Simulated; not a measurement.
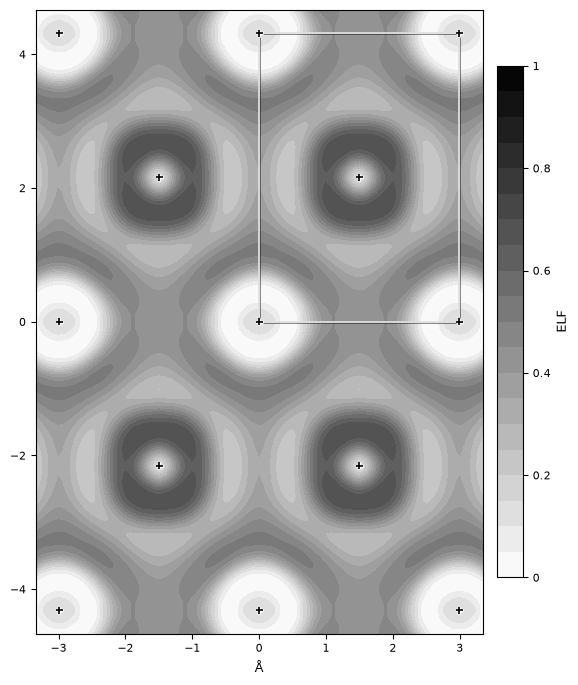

The electron localisation function on a plane through atoms (crosses mark nuclei in the plane).

Level of theory: DFT, PBEsol, PAW with the program's default frozen-core files, scalar-relativistic.

Candidates:
A. WS2, a = 3.12 Å, b = 3.12 Å, c = 18.24 Å, α = 90.00°, β = 90.00°, γ = 120.00°. Space group R3m; not relaxed (largest force 1.0 eV/Å); computed pressure about 7 GPa in this cell.
B. ScPd3, a = 3.94 Å, b = 3.94 Å, c = 3.94 Å, α = 90.00°, β = 90.00°, γ = 90.00°. Space group Pm-3m; computed without spin polarisation.
C. AlRu, a = 3.05 Å, b = 3.05 Å, c = 2.99 Å, α = 90.00°, β = 90.00°, γ = 90.00°. Space group P4/mmm; changed on purpose from its base cell (equal xx and yy strain of +2 %, PAW files); computed pressure about −11 GPa in this cell; computed without spin polarisation.

**Which candidate gave the map?**

Candidate C: AlRu on the (11̄0) plane of the conventional cell, which holds Al and Ru. Al–Ru (2.63 Å): the ELF is about 0.40 at the midpoint. Ru–Ru (2.99 Å): the ELF is about 0.35 at the midpoint.

Run times: 3 timed runs behind this (inputs of 2 to 4 atoms) took 3.7 to 22 s of wall time each, on one thread of Arm Neoverse V2 or Intel Xeon 6975P-C (Granite Rapids). The hosts were shared, and the program was a development build.
